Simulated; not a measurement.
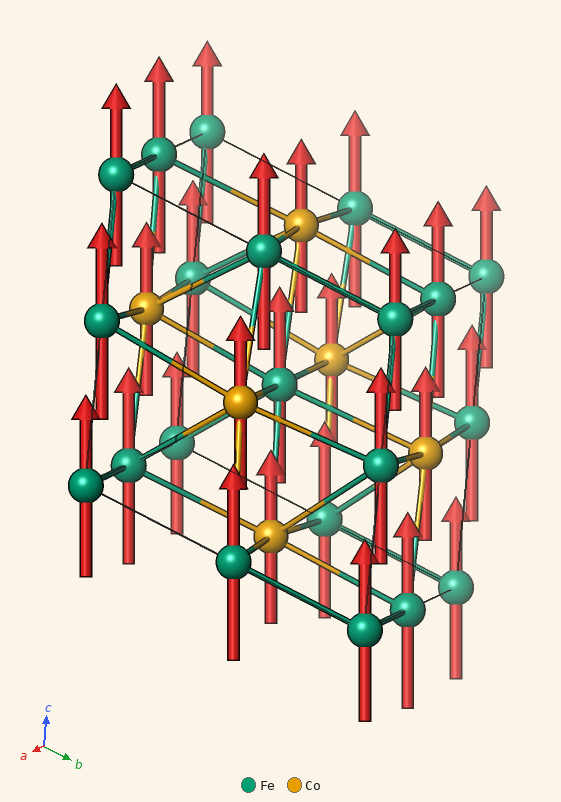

This ball-and-stick model is shown slightly off an axis. The simulation cell is outlined; an atom on or near a face, edge or corner is repeated at each equivalent position. Arrows are the site magnetic moments above 0.25 μB; longer means larger, and red and blue are up and down (without spin-orbit coupling the axis itself is arbitrary).

This is the state reached for Fe₅Co₃. Run with DFT PBE, scalar-relativistic, plane waves, PAW and these settings: a 420 eV plane-wave basis, k-point mesh 10×10×10, Gaussian smearing of 0.1 eV, collinear spins.

Question: Describe the spin arrangement.

Answer: Ferromagnetic (within this cell). Site moments: 5 Fe +2.0 to +2.5 μB and 3 Co +1.8 μB. The net spin moment of the whole cell is 17.0 μB.

Starting structure: a structure listed in the Materials Project. The cell was then strained or its atoms displaced on purpose. A calculation with the program used it as input.

At this level of theory the cell isn't at rest (compressed, at 38 GPa and force components up to 1.0 eV/Å), so its distances can differ from those at equilibrium, the more so the softer the solid, and its magnetic state may change on relaxation.

Run time: the PBE single point behind this (8 atoms in its input) took 1.7 min (wall time) on one thread of Intel Xeon Platinum 8488C (Sapphire Rapids), with a peak memory of 0.84 GiB. Command: `dft run input.yaml --threads 1 --pin off --max-ram 2560MiB --backend cpu --events-out ev --progress --plain --runs-dir out`. The host was shared, so the time is rough. The program was a development build.
